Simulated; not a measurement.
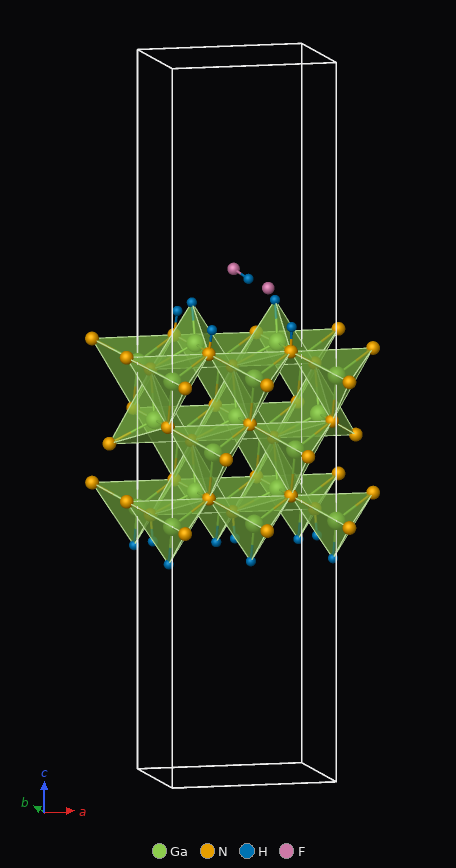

Drawn in the polyhedral manner and seen from the side at a slight tilt. The simulation cell is outlined; an atom on or near a face, edge or corner is repeated at each equivalent position. Some atoms of the next cells are drawn as well.

Ga12H9N12F, a = 6.39 Å, b = 5.21 Å, c = 27.39 Å, α = 90.00°, β = 90.00°, γ = 90.00°.

Theory: DFT PBE+D3(BJ), scalar-relativistic, plane waves, PAW. Numerical settings: E_cut = 420 eV, Brillouin-zone sampling on a 3×3×1 mesh, Gaussian smearing of 0.05 eV, no spin polarisation.

Question: What is the band gap, if any?

Answer: A semiconductor at this level, with a gap of 2.99 eV on the k-mesh (the true edges may lie between mesh points, so the gap can be somewhat smaller).

It goes back to a structure based on an entry of the Crystallography Open Database, from which, or from its relaxed cell, a slab was cut and an adsorbate added. Earlier steps of the study may have refined or changed the cell and positions. A calculation with the program used it as input.

At this level of theory the cell isn't at rest (force components up to 1.0 eV/Å), so its distances can differ from those at equilibrium, the more so the softer the solid.

The PBE+D3(BJ) single point behind this (34 atoms in its input) took 14 s of wall time on 4 threads of Intel Xeon 6975P-C (Granite Rapids), with a peak memory of 2.8 GiB. The command was `dft run input.yaml --threads 4 --pin off --max-ram 10240MiB --backend cpu --events-out ev --progress --plain --runs-dir out`. The host was shared with other jobs. The program was a development build.
